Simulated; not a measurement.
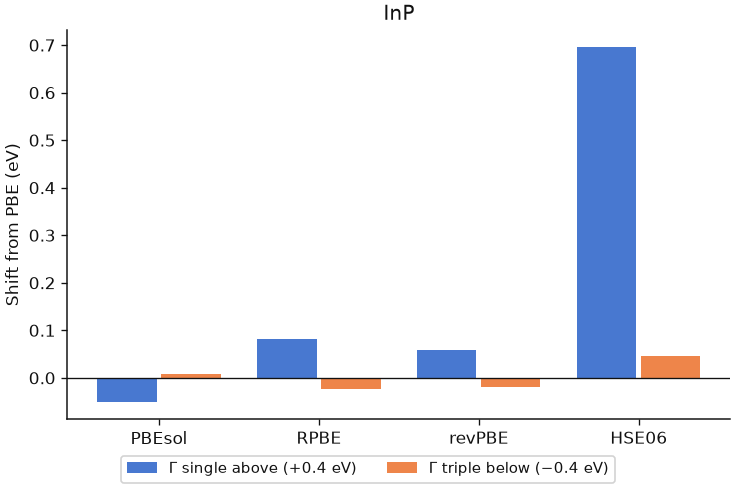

Levels near the Fermi level of rocksalt InP, space group Fm-3m, 2 atoms in the primitive cell (cubic a = 5.538 Å), a metal, by five methods on one cell, as shifts from PBE. Each level is counted from the Fermi level of its run and named by k point, degeneracy (spin aside) and side; the legend gives its PBE energy.

Q: Which method departs most from PBE, and how?

A: HSE06: it moves Γ single above by +0.69 eV and Γ triple below by +0.04 eV. At these levels the other methods stay within 0.08 eV of PBE.

| method | Γ single above (eV) | Γ triple below (eV) |
| --- | --- | --- |
| PBE | 0.43 | −0.36 |
| PBEsol | 0.38 | −0.35 |
| RPBE | 0.52 | −0.39 |
| revPBE | 0.49 | −0.38 |
| HSE06 | 1.13 | −0.32 |

Settings. PBE: built-in PAW, 8×8×8 k mesh, 420 eV cutoff, Gaussian smearing of 0.012 eV. PBEsol: built-in PAW, 8×8×8 k mesh, 420 eV cutoff, Fermi-Dirac smearing of 0.05 eV. RPBE: built-in PAW, 8×8×8 k mesh, 420 eV cutoff, Fermi-Dirac smearing of 0.05 eV. revPBE: built-in PAW, 8×8×8 k mesh, 420 eV cutoff, Fermi-Dirac smearing of 0.05 eV. HSE06: built-in PAW, 6×6×6 k mesh, 420 eV cutoff, Fermi-Dirac smearing of 0.05 eV. No run carries moments or holds spin-orbit coupling.

Spin-orbit coupling is left out, which matters for In. The usual form of InP is zincblende. PBE, PBEsol, RPBE and revPBE: the k mesh is thin for a metal, so its Fermi level is uncertain. PBEsol, RPBE, revPBE and HSE06: the PAW data sets were made with another functional. HSE06: the k mesh is thin for exact exchange. The meshes or smearings differ, which moves the Fermi levels.

Wall-clock times with 2 atoms in the input: PBE single point, 0.7 s on 2 threads; PBEsol single point, 1.4 s on 2 threads; RPBE band structure, 2 s on 2 threads; revPBE band structure, 2 s on 2 threads; HSE06 single point, 19 s on one NVIDIA H100 GPU, with 2 threads. They ran on 2 threads of various AMD EPYC and Arm Neoverse processors, plus one NVIDIA H100 GPU for one of the runs. Each time covers all that its run computed. The hosts were shared with other jobs. The program was a development build.
